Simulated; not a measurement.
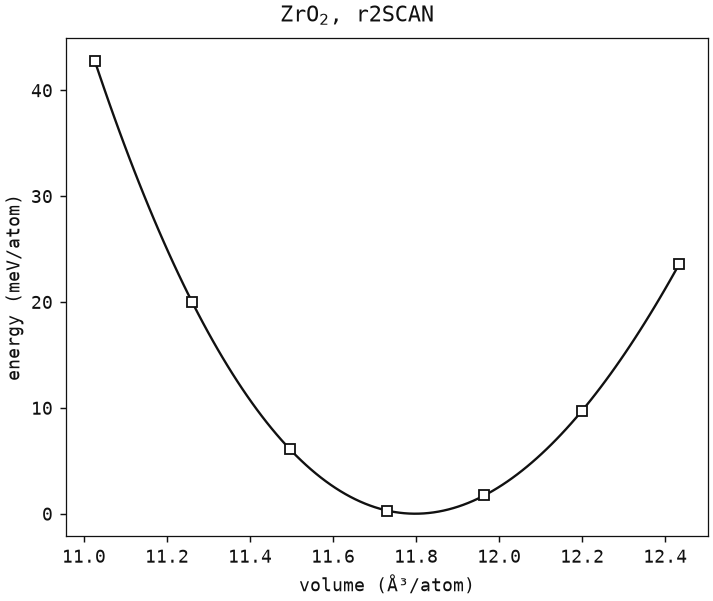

Plotted: energy against volume for ZrO₂, space group P2_1/c (No. 14).

Structure:
```xyz
12
Lattice="5.1487 0.0000 0.0000 0.0000 5.2023 0.0000 -0.8478 0.0000 5.2552" Properties=species:S:1:pos:R:3 pbc="T T T"
Zr    0.8210    2.3946    3.7259
Zr    3.0560    4.9958    4.1568
Zr    3.4799    2.8077    1.5293
Zr    1.2449    0.2065    1.0983
O    -0.3601    0.8766    4.4474
O     4.2372    3.4777    3.4353
O     4.6611    4.3257    0.8077
O     0.0637    1.7246    1.8199
O     1.4816    3.8710    5.1459
O     2.3954    1.2699    2.7369
O     2.8193    1.3313    0.1093
O     1.9055    3.9324    2.5183
```

Method: plane-wave DFT, no spin polarisation; energies at scaled volumes of the given cell, shape and fractions fixed, counted from the fit's minimum, third-order Birch-Murnaghan fit. Level: r2SCAN.

- k mesh: 5×5×5
- occupations: Fermi–Dirac
- smearing width: 0.05 eV
- potentials: built-in PAW
- wave cutoff: 500 eV
- density cutoff: 2000 eV

This calculation gives: equilibrium volume 11.80 Å³/atom and bulk modulus 242 GPa.

Now the level changes from r2SCAN to SVWN5. The second calculation uses wave cutoff 420.0 eV. Predict the effect.

The equilibrium volume falls from 11.80 to 11.39 Å³/atom (−3.5 %) and the bulk modulus rises from 242 to 255 GPa (+5.4 %).

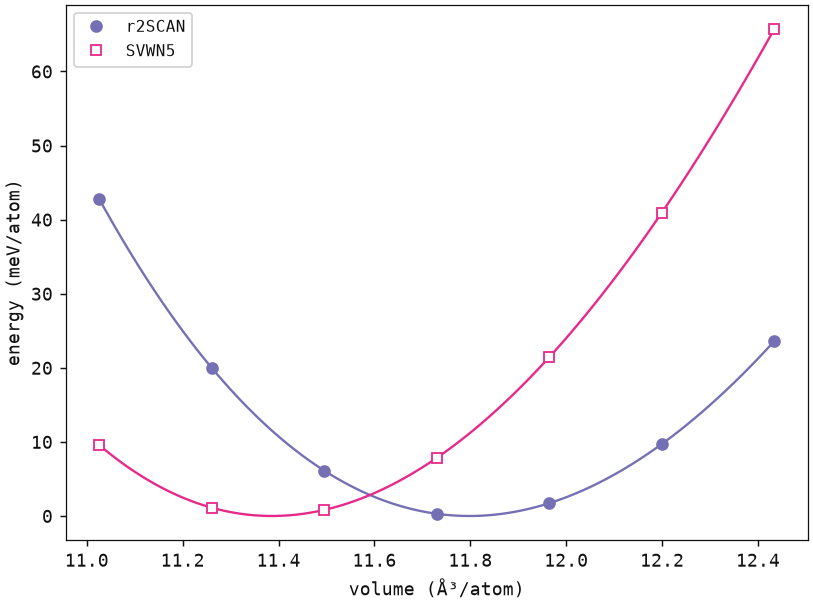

The two results together.

For both, limits of the calculation: the atomic fractions, and in a volume scan the shape, are frozen while scaling, which makes layered, chain and framework solids too stiff.

V0 and the bulk modulus come from third-order Birch–Murnaghan fits.

Wall time of the runs with 12 atoms in the input: SVWN5 single point (7 runs), 7.7 to 11 s each; r2SCAN single point (7 runs), 20 to 26 s each; SVWN5 equation of state, 61 s; r2SCAN equation of state, 2.7 min. They ran on 2 threads of Arm Neoverse V2. This isn't a like-for-like benchmark. The hosts were shared with other jobs. The program was a development build.
